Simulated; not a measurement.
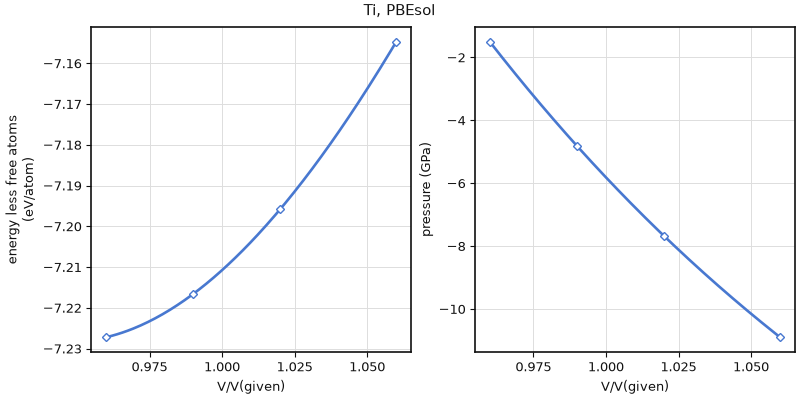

The plot gives the computed energy less free atoms and pressure against V/V(given) for Ti, space group P6_3/mmc (No. 194).

Cell as given: a = 2.950 Å, b = 2.950 Å, c = 4.686 Å, α = 90.00°, β = 90.00°, γ = 120.00°; 2 atoms.

Computed with an electronic-structure code: periodic Kohn-Sham DFT of a crystal at fixed atoms, scaled to the stated factor times the given cell; pressure positive in compression, energy less spherical unpolarised free atoms. Level: PBEsol.

```tsv
setting	value
method	all-electron LAPW
relativity	scalar
k mesh	13×13×7
occupations	Fermi–Dirac
smearing width	0.08 eV
basis error target	0.5 (meV/atom)
nucleus	Gaussian
```

V(given) is 17.66 Å³/atom.

**How does the energy less free atoms vary with V/V(given)?**

It rises from −7.2272 eV/atom at V/V(given) 0.96 to −7.1547 eV/atom at 1.06.

**How does the pressure vary with V/V(given)?**

It falls from −1.502 GPa at V/V(given) 0.96 to −10.896 GPa at 1.06.

Limits of the calculation: the volumes run don't bracket the minimum of the energy, so any equilibrium value is extrapolated; the atomic fractions, and in a volume scan the shape, are frozen while scaling, which makes layered, chain and framework solids too stiff.

The computed values:

| V/V(given) | energy less free atoms (eV/atom) | pressure (GPa) |
| --- | --- | --- |
| 0.96 | −7.2272 | −1.502 |
| 0.99 | −7.2166 | −4.811 |
| 1.02 | −7.1958 | −7.674 |
| 1.06 | −7.1547 | −10.896 |

Timing: 4 timed runs behind this (inputs of 2 atoms) needed 15 to 16 s of wall time each, on one thread of Arm Neoverse V1. Launch command: `dft run input.yaml --threads 1 --pin off --max-ram 3072MiB --backend cpu --events-out ev --progress --plain --runs-dir out`. The hosts were shared with other jobs. The program was a development build.
